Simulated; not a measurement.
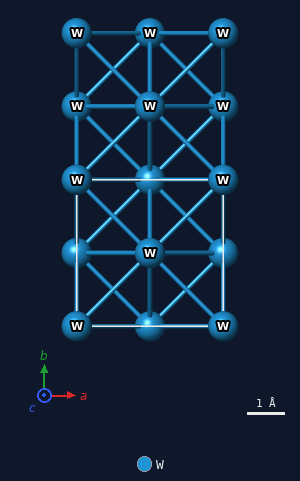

A scan of crystalline W (Fm-3m): the cell is strained equally along x and y and separately along z, with the atoms kept at their fractional coordinates. x, y and z are the Cartesian axes of the input. The picture shows the reference cell. Style: ball-and-stick. Shown: the conventional cell (4 times the calculation's cell), repeated 1 × 2 × 1 with one cell outlined, along the c axis. Lengths and directions refer to the drawn axes.

Method: DFT r2SCAN, scalar-relativistic, plane waves, PAW. Settings: plane-wave cutoff 500 eV; k-point mesh 20 × 20 × 20; occupations gaussian; smearing width 0.15 eV; no spin polarisation. Energies (free energies at the smearing named) are counted from the cell as listed in its source, which wasn't relaxed.

Input
```yaml
crystal:
  lattice:
    - [0.0, 2.03, 2.03]
    - [2.03, 0.0, 2.03]
    - [2.03, 2.03, 0.0]
  atoms:
    - { symbol: W, position: [0.0, 0.0, 0.0] }
basis:
  ecutwfc: 500
kpoints:
  mp_grid: { grid: [20, 20, 20] }
hamiltonian:
  xc: r2scan
scf:
  occupations: { method: gaussian, width: 0.15 }
output:
  forces: true
  stress: true
  eigenvalues: true
```

Run as
```bash
dft run input.yaml --threads 1 --pin off --max-ram 2560MiB --backend cpu --events-out ev --progress --plain --runs-dir out
```

Predict the energy profile on a grid with rows −0.030, −0.015, 0.000, 0.015, 0.030 and columns −0.030, −0.015, 0.000, 0.015, 0.030 (strain along x and y; strain along z).

Answer. Rows: strain along x and y; columns: strain along z; values in meV/atom.

```csv
,−0.030,−0.015,0.000,0.015,0.030
−0.030,40.5,12.0,−14.4,−37.0,−54.6
−0.015,−5.7,−11.9,−18.2,−23.3,−25.3
0.000,−29.3,−14.4,0.0,13.5,27.4
0.015,−31.1,2.5,36.2,68.6,99.4
0.030,−11.6,38.2,88.8,138.6,186.5
```

In pairs of (strain along x and y; strain along z): the lowest computed point lies at (−0.030, 0.030) (−54.6 meV/atom), the highest at (0.030, 0.030) (186.5 meV/atom). It lies on the edge of the grid, so the true minimum may be outside the range scanned. The pressure runs from −28.2 GPa at (0.030, 0.030) to 19.8 GPa at (−0.030, −0.030).

As a map, interpolated between the computed points (dots):

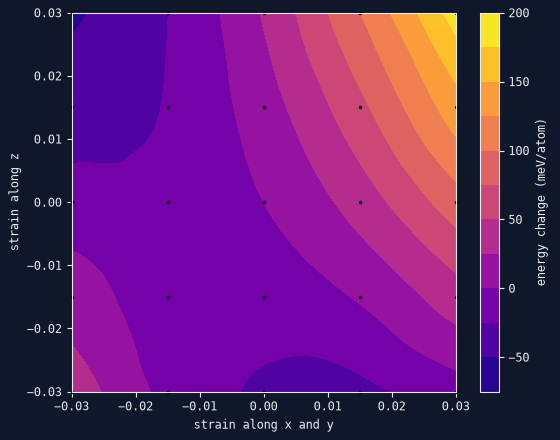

Cost: 25 of the runs behind this (r2SCAN single point) took 7.6 to 36 s of wall time each (median 27 s), on one thread of AMD EPYC (Zen 3) or Intel Xeon at 2.5 GHz (Skylake/Cascade Lake). The hosts were shared, so the times are rough. The program was a development build.
